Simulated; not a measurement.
Input of the run:

```yaml
crystal:
  lattice:
    - [3.3057012125, 0.0, 0.0]
    - [-1.6528506062, 2.8628212273, 0.0]
    - [0.0, 0.0, 5.2091]
  atoms:
    - { symbol: Zn, position: [0.6666666667, 0.3333333333, 0.003184] }
    - { symbol: Mg, position: [0.3333333333, 0.6666666667, 0.49674] }
    - { symbol: O, position: [0.6666666667, 0.3333333333, 0.389344] }
    - { symbol: O, position: [0.3333333333, 0.6666666667, 0.882732] }
kpoints:
  mp_grid: { grid: [9, 9, 5] }
  band_path:
    path:
      - [0.0, 0.0, 0.0]
      - [0.5, 0.0, 0.0]
      - [0.3333333333, 0.3333333333, 0.0]
      - [0.0, 0.0, 0.0]
      - [0.0, 0.0, 0.5]
      - [0.5, 0.0, 0.5]
      - [0.3333333333, 0.3333333333, 0.5]
      - [0.0, 0.0, 0.5]
    npoints: 10
scf:
  occupations: { method: fermi_dirac, width: 0.05 }
hamiltonian:
  xc: pbe
  pseudopotentials: { kind: all_electron, lapw: { basis_error: 0.002 } }
output:
  forces: true
  stress: true
  eigenvalues: true
```

System: MgZnO₂, space group P3m1 (No. 156), 4 atoms in the cell.

PBE, all-electron LAPW, no spin polarisation, no spin-orbit coupling, 9×9×5 k mesh.

Predict the main features of the band structure. The path is Γ–M–K–Γ–A–L–H–A.

A semiconductor. The gap along this path is 1.73 eV and direct: both edges lie at Γ. At A the top valence band lies only 0.05 eV lower. Two bands meet at the valence-band top at Γ: it is doubly degenerate (spin aside). The next level lies only 0.19 eV lower. The direct gaps are 1.73 eV at Γ and 3.87 eV at A.

LDA, GGA and most meta-GGA functionals understate gaps. The cell comes from a database of computed structures, and whether it is the stable form of this composition wasn't checked.

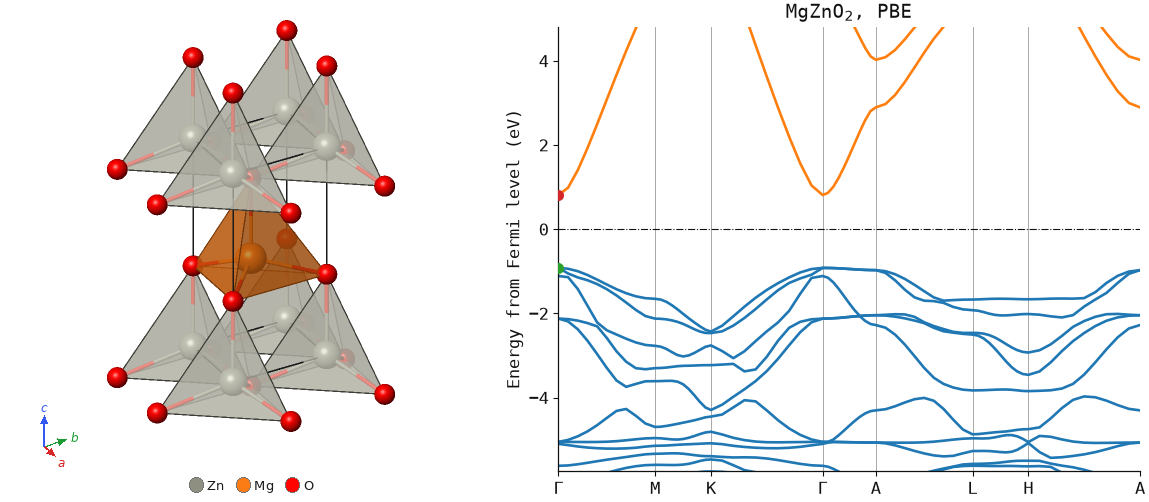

Band structure, beside the structure. Energies are counted from the Fermi level. The path runs straight from each named point to the next.

Timing: the PBE band structure behind this (4 atoms in its input) took 48 s of wall time on 2 threads of Intel Xeon at 2.7 GHz, with a peak memory of 0.47 GiB. Command: `dft run input.yaml --threads 2 --pin off --max-ram 6144MiB --backend cpu --events-out ev --progress --plain --runs-dir out`. The host was shared, so the time is rough. The program was a development build.
